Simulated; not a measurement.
Consider Ti₅Si.

```
Ti Si
1.0
     4.49138    0.00000    0.00000
    -2.24569    3.88965    0.00000
     0.00000    0.00000    5.53373
Ti Si
5 1
Direct
  0.00000 0.00000 0.74547
  0.00000 0.00000 0.25453
  0.33333 0.66667 0.00000
  0.33333 0.66667 0.50000
  0.66667 0.33333 0.00000
  0.66667 0.33333 0.50000
```

Space group P-6m2; a cell that goes back to a database of computed crystals (as listed there, or changed since), not necessarily the ambient phase; computed without spin polarisation.

These are results of an electronic-structure code, DFT r2SCAN, scalar-relativistic, plane waves, PAW, not measurements.

Question: What can the converged valence pseudo-density and electron localisation function tell about the bonding?

Answer: Ti–Si (2.59 Å): ρ at the midpoint is about 0.29 e/Å³; the ELF peaks at about 0.65 in the valence shell of Si, 0.9 Å from its nucleus, and is about 0.30 at the midpoint.

Question: Metal or insulator at this level of theory?

Answer: It is gapless in this calculation (a metal or semimetal).

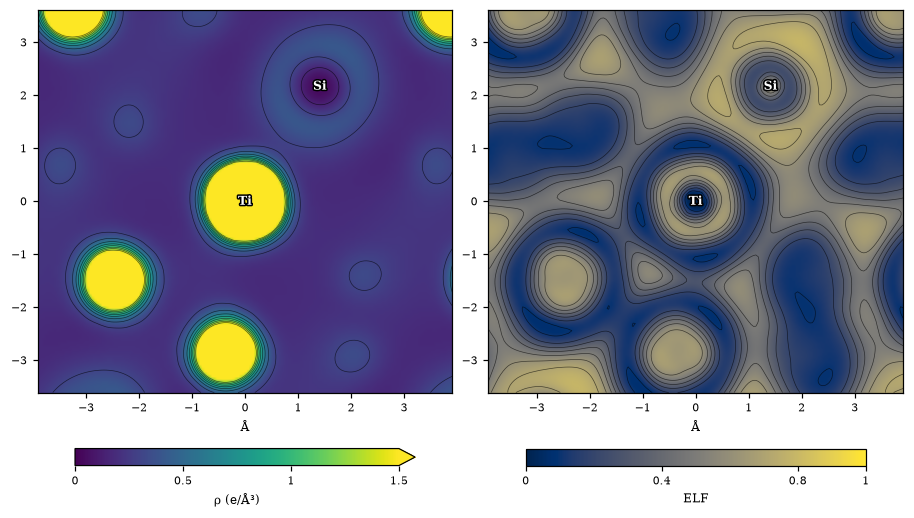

Computed valence pseudo-density and electron localisation function on the (111) plane of the conventional cell, in this order. Atoms just off the plane (Ti, 0.5 Å away) can leave unmarked features too.

In a PAW calculation such maps are meaningful between the atoms, not at the nuclei.

Time and hardware: the r2SCAN cell relaxation behind this (6 atoms in its input) needed 13 min of wall time on one thread of Intel Xeon at 2.5 GHz (Skylake/Cascade Lake), with a peak memory of 0.88 GiB. Launch command: `dft run input.yaml --threads 1 --pin off --max-ram 2560MiB --backend cpu --events-out ev --progress --plain --runs-dir out`. The host was shared with other jobs. The program was a development build.
